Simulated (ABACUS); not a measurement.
**Electronic-structure run of Li**

Li (1 atom in the cell), computed with Kohn-Sham DFT of a periodic cell, TASK, SG15 ONCV 1.2 PBE, no spin polarisation (ABACUS 3.10.1).

The structure derives from an entry of the Crystallography Open Database. It belongs to a series of runs on one base structure; here: bands on the converged density.

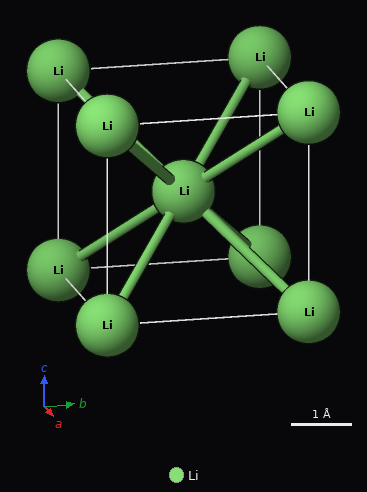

Fig. 1: The structure as given in the input (ball-and-stick view of the cell 2 times as large as that of the calculation, set on its symmetry axes, seen slightly off an axis).

**Input**
```
INPUT_PARAMETERS
suffix              Li
calculation         nscf
basis_type          pw
pseudo_dir          ./
symmetry            -1
dft_functional      MGGA_X_TASK+LDA_C_PW
ecutwfc             86.0
pseudo_rcut         10
nspin               1
nbands              12
ks_solver           dav
smearing_method     fd
smearing_sigma      0.00367493
scf_thr             1e-08
scf_nmax            100
mixing_type         broyden
mixing_beta         0.7
mixing_tau          1
init_chg            file
pw_diag_thr         1e-07
out_band            1
kpar                4
```

**File STRU**
```
ATOMIC_SPECIES
Li 6.9400 Li_ONCV_PBE-1.2.upf

LATTICE_CONSTANT
1.8897261246

LATTICE_VECTORS
1.7546500000 1.7546500000 1.7546500000
-1.7546500000 1.7546500000 1.7546500000
-1.7546500000 -1.7546500000 1.7546500000

ATOMIC_POSITIONS
Direct

Li
0.0
1
0.0000000000 0.0000000000 0.0000000000 1 1 1
```

**File KPT**
```
K_POINTS
8
Line
0.00000000 0.00000000 0.00000000 10 // G
-0.50000000 -0.50000000 -0.50000000 10 // H
0.00000000 0.00000000 -0.50000000 10 // N
0.00000000 0.00000000 0.00000000 10 // G
-0.25000000 0.25000000 -0.25000000 10 // P
-0.50000000 -0.50000000 -0.50000000 1 // H
-0.25000000 0.25000000 -0.25000000 10 // P
0.00000000 0.00000000 -0.50000000 1 // N
```

Launch command:
```bash
OMP_NUM_THREADS=1 mpirun -np 4 abacus > log
```

**What the program printed**
```
ABACUS v3.10.1

               Atomic-orbital Based Ab-initio Computation at UStc

 ------------------------------------------------------------------------------------

 READING GENERAL INFORMATION
                           global_out_dir = OUT.Li/
                           global_in_card = INPUT
                               pseudo_dir = ./
                              orbital_dir =
                                    DSIZE = 4
                                    GSIZE = 1

 READING UNITCELL INFORMATION
                                    ntype = 1
                  lattice constant (Bohr) = 1.88973
              lattice constant (Angstrom) = 1

 READING ATOM TYPE 1
                               atom label = Li
                      L=0, number of zeta = 1
                      L=1, number of zeta = 1
                      L=2, number of zeta = 1
             number of atom for this type = 1

                        TOTAL ATOM NUMBER = 1
DIRECT COORDINATES
    atom                   x                   y                   z     mag                  vx                  vy                  vz
taud_Li1            0.0000000000        0.0000000000        0.0000000000  0.0000        0.0000000000        0.0000000000        0.0000000000

                          Volume (Bohr^3) = 145.824
                             Volume (A^3) = 21.6088

 Lattice vectors: (Cartesian coordinate: in unit of a_0)
             +1.75465            +1.75465            +1.75465
             -1.75465            +1.75465            +1.75465
             -1.75465            -1.75465            +1.75465
 Reciprocal vectors: (Cartesian coordinate: in unit of 2 pi/a_0)
            +0.284957                  -0           +0.284957
            -0.284957           +0.284957                  -0
                   +0           -0.284957           +0.284957
 The esolver type has been set to : ksdft_pw

                PAO radial cut off (Bohr) = 10

 Read in pseudopotential file is Li_ONCV_PBE-1.2.upf
                     pseudopotential type = NC
          exchange-correlation functional = PBE
                 nonlocal core correction = 0
                        valence electrons = 3
                                     lmax = 1
                           number of zeta = 0
                     number of projectors = 4
                           L of projector = 0
                           L of projector = 0
                           L of projector = 1
                           L of projector = 1
 XC functional updated to : MGGA_X_TASK+LDA_C_PW
          exchange-correlation functional = MGGA_X_TASK+LDA_C_PW
     initial pseudo atomic orbital number = 0

 SETUP THE ELECTRONS NUMBER
            electron number of element Li = 3
      total electron number of element Li = 3
            AUTOSET number of electrons:  = 3
                           occupied bands = 2
                                   NBANDS = 12
                                   NLOCAL = 9

%%%%%%%%%%%%%%%%%%%%%%%%%%%%%%%%%%%%%%%%%%%%%%%%%%%%%%%%%%%%%%%%%%%%%%%%%%%%%%%%%%%%%%%%%%%%%%%%%%%%%%%%%%
 Warning: the number of valence electrons in pseudopotential > 1 for Li: [He] 2s1
 Pseudopotentials with additional electrons can yield (more) accurate outcomes, but may be less efficient.
 If you're confident that your chosen pseudopotential is appropriate, you can safely ignore this warning.
%%%%%%%%%%%%%%%%%%%%%%%%%%%%%%%%%%%%%%%%%%%%%%%%%%%%%%%%%%%%%%%%%%%%%%%%%%%%%%%%%%%%%%%%%%%%%%%%%%%%%%%%%%

 SETUP THE PLANE WAVE BASIS
 energy cutoff for charge/potential (unit:Ry) = 344
            fft grid for charge/potential = [ 36, 36, 36 ]
                        fft grid division = [ 1, 1, 1 ]
        big fft grid for charge/potential = [ 36, 36, 36 ]
                                     nbxx = 46656
                                     nrxx = 46656

 SETUP PLANE WAVES FOR CHARGE/POTENTIAL
                    number of plane waves = 15683
                         number of sticks = 841

 PARALLEL PW FOR CHARGE/POTENTIAL
     PROC   COLUMNS(POT)             PW
        1            841          15683
 --------------- sum -------------------
        1            841          15683
                            number of |g| = 177
                                  max |g| = 31.0186
                                  min |g| = 0

----------- Double Check Mixing Parameters Begin ------------
mixing_type: broyden
mixing_beta: 0.7
mixing_gg0: 1
mixing_gg0_min: 0.1
mixing_ndim: 8
----------- Double Check Mixing Parameters End ------------

 SETUP K-POINTS
                                    nspin = 1
                                   nkstot = 62
K-POINTS DIRECT COORDINATES
 KPOINTS    DIRECT_X    DIRECT_Y    DIRECT_Z  WEIGHT
       1  0.00000000  0.00000000  0.00000000  1.0000
       2 -0.05000000 -0.05000000 -0.05000000  1.0000
       3 -0.10000000 -0.10000000 -0.10000000  1.0000
       4 -0.15000000 -0.15000000 -0.15000000  1.0000
       5 -0.20000000 -0.20000000 -0.20000000  1.0000
       6 -0.25000000 -0.25000000 -0.25000000  1.0000
       7 -0.30000000 -0.30000000 -0.30000000  1.0000
       8 -0.35000000 -0.35000000 -0.35000000  1.0000
       9 -0.40000000 -0.40000000 -0.40000000  1.0000
      10 -0.45000000 -0.45000000 -0.45000000  1.0000
      11 -0.50000000 -0.50000000 -0.50000000  1.0000
      12 -0.45000000 -0.45000000 -0.50000000  1.0000
      13 -0.40000000 -0.40000000 -0.50000000  1.0000
      14 -0.35000000 -0.35000000 -0.50000000  1.0000
      15 -0.30000000 -0.30000000 -0.50000000  1.0000
      16 -0.25000000 -0.25000000 -0.50000000  1.0000
      17 -0.20000000 -0.20000000 -0.50000000  1.0000
      18 -0.15000000 -0.15000000 -0.50000000  1.0000
      19 -0.10000000 -0.10000000 -0.50000000  1.0000
      20 -0.05000000 -0.05000000 -0.50000000  1.0000
      21  0.00000000  0.00000000 -0.50000000  1.0000
      22  0.00000000  0.00000000 -0.45000000  1.0000
      23  0.00000000  0.00000000 -0.40000000  1.0000
      24  0.00000000  0.00000000 -0.35000000  1.0000
      25  0.00000000  0.00000000 -0.30000000  1.0000
      26  0.00000000  0.00000000 -0.25000000  1.0000
      27  0.00000000  0.00000000 -0.20000000  1.0000
      28  0.00000000  0.00000000 -0.15000000  1.0000
      29  0.00000000  0.00000000 -0.10000000  1.0000
      30  0.00000000  0.00000000 -0.05000000  1.0000
[... 32 further k points ...]

           k-point number in this process = 16
       minimum distributed K point number = 15

[... K-POINTS CARTESIAN COORDINATES: 16 rows ...]

[... K-POINTS DIRECT COORDINATES: 16 rows ...]

 SETUP PLANE WAVES FOR WAVE FUNCTIONS
     energy cutoff for wavefunc (unit:Ry) = 86
              fft grid for wave functions = [ 36, 36, 36 ]
                    number of plane waves = 2659
                         number of sticks = 261

 PARALLEL PW FOR WAVE FUNCTIONS
     PROC   COLUMNS(POT)             PW
        1            261           2659
 --------------- sum -------------------
        1            261           2659

 SETUP NONLOCAL PSEUDOPOTENTIALS IN PLANE WAVE BASIS
 Li non-local projectors:
 projector 1 L=0
 projector 2 L=0
 projector 3 L=1
 projector 4 L=1
      TOTAL NUMBER OF NONLOCAL PROJECTORS = 8

 Init Non-Local PseudoPotential table :
 Init Non-Local-Pseudopotential done.

                                     npwx = 1978

 -------------------------------------------
 NONSELF-CONSISTENT
 -------------------------------------------
                                 init_chg = file
 try to read charge from file
 Read in the charge density: OUT.Li//Li-CHARGE-DENSITY.restart
 try to read kinetic energy density from file
 Read in the kinetic energy density: OUT.Li//Li-TAU-DENSITY.restart

 PW ALGORITHM --------------- ION=   1  ELEC=   1--------------------------------
 k(1/62) Iter steps (avg)=18 threshold=1e-07
 k(2/62) Iter steps (avg)=16 threshold=1e-07
 k(3/62) Iter steps (avg)=16 threshold=1e-07
 k(4/62) Iter steps (avg)=19 threshold=1e-07
 k(5/62) Iter steps (avg)=18 threshold=1e-07
 k(6/62) Iter steps (avg)=24 threshold=1e-07
 k(7/62) Iter steps (avg)=19 threshold=1e-07
 k(8/62) Iter steps (avg)=23 threshold=1e-07
 k(9/62) Iter steps (avg)=18 threshold=1e-07
 k(10/62) Iter steps (avg)=16 threshold=1e-07
 k(11/62) Iter steps (avg)=24 threshold=1e-07
 k(12/62) Iter steps (avg)=24 threshold=1e-07
 k(13/62) Iter steps (avg)=18 threshold=1e-07
 k(14/62) Iter steps (avg)=17 threshold=1e-07
 k(15/62) Iter steps (avg)=16 threshold=1e-07
 k(16/62) Iter steps (avg)=20 threshold=1e-07
[... levels at 16 k points of this process ...]

 Density error is 0.00000000000
                          Error Threshold = 1.00000000000e-07
----------------------------------------------------------
     Energy           Rydberg                 eV
----------------------------------------------------------
 E_KohnSham     -14.0762663772       -191.5174292956
 E_KS(sigma->0) -14.0762366061       -191.5170242385
 E_Harris       -14.0762663772       -191.5174292956
 E_band         -7.7133183238        -104.9450796921
 E_one_elec     -9.4592996662        -128.7003745493
 E_Hartree      3.3664490195         45.8028886923
 E_xc           -3.0444240195        -41.4215137932
 E_Ewald        -4.9389321688        -67.1976195312
 E_entropy(-TS) -0.0000595423        -0.0008101143
 E_descf        0.0000000000         0.0000000000
 E_exx          0.0000000000         0.0000000000
 E_Fermi        0.3323697001         4.5221217640
----------------------------------------------------------

 charge density convergence is achieved
 final etot is -191.51742930 eV
 EFERMI = 4.5221217640 eV

 STATE ENERGY(eV) AND OCCUPATIONS    NSPIN == 1
 1/16 kpoint (Cartesian) = 0.0000 0.0000 0.0000 (1961 pws)
       1       -53.0197      0.0322581
       2       -1.84073      0.0322581
       3        26.8781        0.00000
       4        26.8781        0.00000
       5        26.8781        0.00000
       6        29.8622        0.00000
       7        29.8622        0.00000
       8        29.8622        0.00000
       9        31.2605        0.00000
      10        31.2605        0.00000
      11        31.3707        0.00000
      12        31.3707        0.00000

 2/16 kpoint (Cartesian) = 0.0000 0.0000 -0.028496 (1965 pws)
       1       -53.0188      0.0322581
       2       -1.69580      0.0322581
       3        25.5344        0.00000
       4        25.5344        0.00000
       5        26.3588        0.00000
       6        27.8781        0.00000
       7        29.3378        0.00000
       8        29.3378        0.00000
       9        30.0372        0.00000
      10        32.1274        0.00000
      11        33.7273        0.00000
      12        33.7273        0.00000

 3/16 kpoint (Cartesian) = 0.0000 0.0000 -0.056991 (1969 pws)
       1       -53.0161      0.0322581
       2       -1.26056      0.0322581
       3        23.0573        0.00000
       4        23.0573        0.00000
       5        24.8006        0.00000
       6        25.4156        0.00000
       7        29.6187        0.00000
       8        29.6187        0.00000
       9        30.5623        0.00000
      10        34.0941        0.00000
      11        37.3867        0.00000
      12        37.3867        0.00000

 4/16 kpoint (Cartesian) = 0.0000 0.0000 -0.085487 (1974 pws)
       1       -53.0121      0.0322581
       2      -0.533829      0.0322581
       3        20.6332        0.00000
       4        20.6332        0.00000
       5        22.0833        0.00000
       6        24.5690        0.00000
       7        30.3703        0.00000
       8        30.3703        0.00000
       9        31.4372        0.00000
      10        36.5744        0.00000
      11        41.4806        0.00000
      12        41.4806        0.00000

 5/16 kpoint (Cartesian) = 0.0000 0.0000 -0.11398 (1978 pws)
       1       -53.0072      0.0322581
       2       0.486225      0.0322581
       3        18.4728        0.00000
       4        18.4728        0.00000
       5        19.7272        0.00000
       6        23.9280        0.00000
       7        31.4703        0.00000
       8        31.4703        0.00000
       9        32.6616        0.00000
      10        37.1576        0.00000
      11        39.6859        0.00000
      12        45.8792        0.00000

 6/16 kpoint (Cartesian) = 0.0000 0.0000 -0.14248 (1974 pws)
       1       -53.0022      0.0322581
       2        1.80143      0.0322581
       3        16.6239        0.00000
       4        16.6239        0.00000
       5        17.7328        0.00000
       6        23.4374        0.00000
       7        32.8921        0.00000
       8        32.8921        0.00000
       9        33.0388        0.00000
      10        34.2349        0.00000
      11        42.5491        0.00000
      12        50.4360        0.00000

[... levels at 10 further k points ...]

 --------------------------------------------
 !FINAL_ETOT_IS -191.5174292956011 eV
 --------------------------------------------

 Output bands in file: OUT.Li/BANDS_1.dat
```

**Standard output**
```
ABACUS v3.10.1

               Atomic-orbital Based Ab-initio Computation at UStc

d2933c7 ( +0800)

 dft_functional readin is: MGGA_X_TASK+LDA_C_PW
 dft_functional in pseudopot file is: PBE
 Please make sure this is what you need

%%%%%%%%%%%%%%%%%%%%%%%%%%%%%%%%%%%%%%%%%%%%%%%%%%%%%%%%%%%%%%%%%%%%%%%%%%%%%%%%%%%%%%%%%%%%%%%%%%%%%%%%%
 Warning: the number of valence electrons in pseudopotential > 1 for Li: [He] 2s1
 Pseudopotentials with additional electrons can yield (more) accurate outcomes, but may be less efficient.
 If you're confident that your chosen pseudopotential is appropriate, you can safely ignore this warning.
%%%%%%%%%%%%%%%%%%%%%%%%%%%%%%%%%%%%%%%%%%%%%%%%%%%%%%%%%%%%%%%%%%%%%%%%%%%%%%%%%%%%%%%%%%%%%%%%%%%%%%%%%

 UNIFORM GRID DIM        : 36 * 36 * 36
 UNIFORM GRID DIM(BIG)   : 36 * 36 * 36
func,idMGGA_X_TASK 707
func,idLDA_C_PW 12
 ---------------------------------------------------------
 ---------------------------------------------------------
 SPIN    KPOINTS         PROCESSORS  THREADS
 1       62              4           4
 ---------------------------------------------------------
 Use plane wave basis
 ---------------------------------------------------------
 ELEMENT NATOM       XC
 Li      1
 ---------------------------------------------------------
 Initial plane wave basis and FFT box
 ---------------------------------------------------------
 -------------------------------------------
 NONSELF-CONSISTENT :
 -------------------------------------------
 START CHARGE      : file
 ITER       ETOT/eV          EDIFF/eV         DRHO         DKIN     TIME/s
 DA1     -1.91517429e+02   0.00000000e+00   0.0000e+00   0.0000e+00  11.46
```

**Results in brief**

```tsv
quantity	value
outcome	converged
space group (tolerance 0.01 Å)	Im-3m (229)
electrons treated	3
Fermi energy of the self-consistent step	3.500 eV
hardware	4 threads of Intel Xeon (Sapphire Rapids), 16 GiB of memory available, shared host
wall time	12 s (CPU time 47 s)
peak memory	0.36 GiB
```
